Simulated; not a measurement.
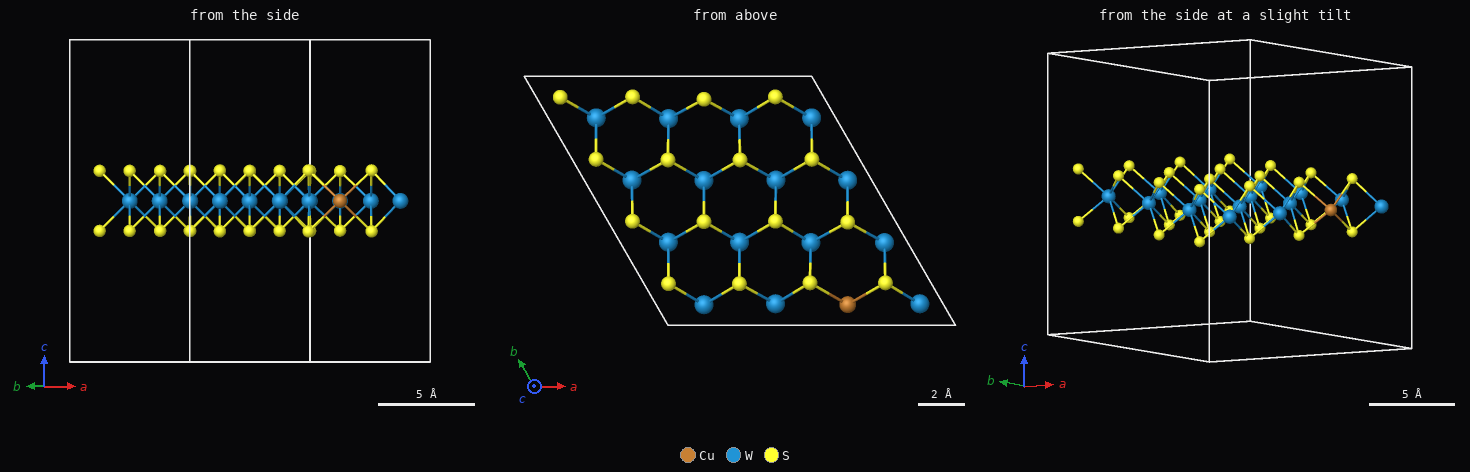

A ball-and-stick picture of a periodic sheet, seen from the side, from above and from the side at a slight tilt. The surface normal points up in side views; the box is the simulation cell.

The cell holds 1 Cu, 15 W, 32 S.

Question: What is exposed at the top and at the bottom?

Answer: The top face ends in S, the bottom face in S. The two faces are alike.

Question: Read the thickness off the scale bar.

Answer: About 3.2 Å from the lowest to the highest atom, with about 14 Å of vacuum to the next image.

Question: Name the atomic layers in order from the top face down.

Answer: Three planes: S / CuW15 / S.

Question: Describe the bonding.

Answer: About every Cu there are six S in a trigonal prismatic arrangement at about 2.5 Å. The W atoms are each bonded to six S in a trigonal prismatic arrangement at about 2.4 Å. Some metal-metal contacts may not be counted. The contacts within bonding distance build CuW15S32 layers parallel to the surface.

The cell started as a structure listed in the Materials Project, repeated into a supercell with a point defect put in. The atoms were relaxed in a fixed cell with DFT PBE+D3(BJ), scalar-relativistic, plane waves, PAW.

Cost: the PBE+D3(BJ) relaxation behind this (48 atoms in its input) needed 3.9 min of wall time on 4 threads of Intel Xeon 6975P-C (Granite Rapids), with a peak memory of 8.2 GiB. The command was `dft run input.yaml --threads 4 --pin off --max-ram 10240MiB --backend cpu --events-out ev --progress --plain --runs-dir out`. The host was shared, and the program was a development build.
